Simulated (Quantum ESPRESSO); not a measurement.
Ti2O

```cif
data_structure
_symmetry_space_group_name_H-M 'P 1'
_symmetry_Int_Tables_number 1
_cell_length_a 2.8705
_cell_length_b 2.8904
_cell_length_c 4.7601
_cell_angle_alpha 89.251
_cell_angle_beta 89.576
_cell_angle_gamma 61.751
_cell_volume 34.79
loop_
_atom_site_label
_atom_site_type_symbol
_atom_site_fract_x
_atom_site_fract_y
_atom_site_fract_z
_atom_site_occupancy
Ti1 Ti 0.33333 0.33333 0.72126 1
Ti2 Ti 0.66667 0.66667 0.27874 1
O1 O 0.00000 0.00000 0.00000 1
```

Space group P-1.

Level of theory: Kohn-Sham DFT of a periodic cell, PBE0 with D3, SG15 PBE 1.2 in Quantum ESPRESSO 7.5.

> Predict the valence pseudo-density between the atoms.

Ti–O (2.10 Å): ρ is about 0.47 e/Å³ halfway.
Ti–Ti (2.66 Å): ρ at the midpoint is about 0.28 e/Å³.

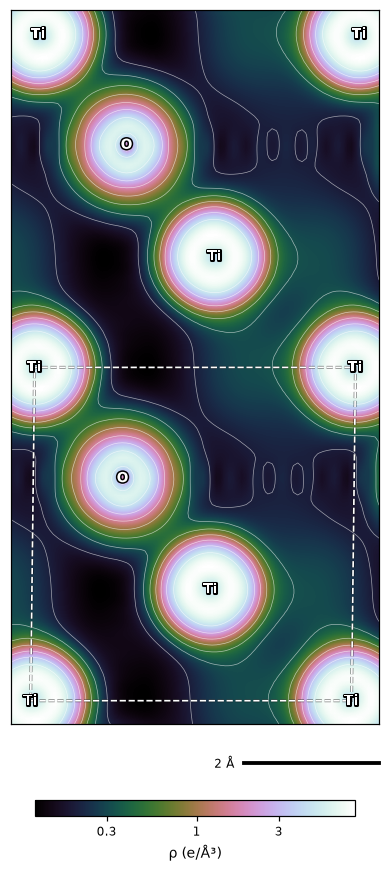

Computed valence pseudo-density on the (11̄0) plane of the conventional cell. 

The density is the valence pseudo-density of a pseudopotential calculation; it isn't the true density close to the nuclei.

The Quantum ESPRESSO run behind this (3 atoms in its input) took 3.3 min on 2 threads of Arm Neoverse V1. The host was shared, so the time is rough.
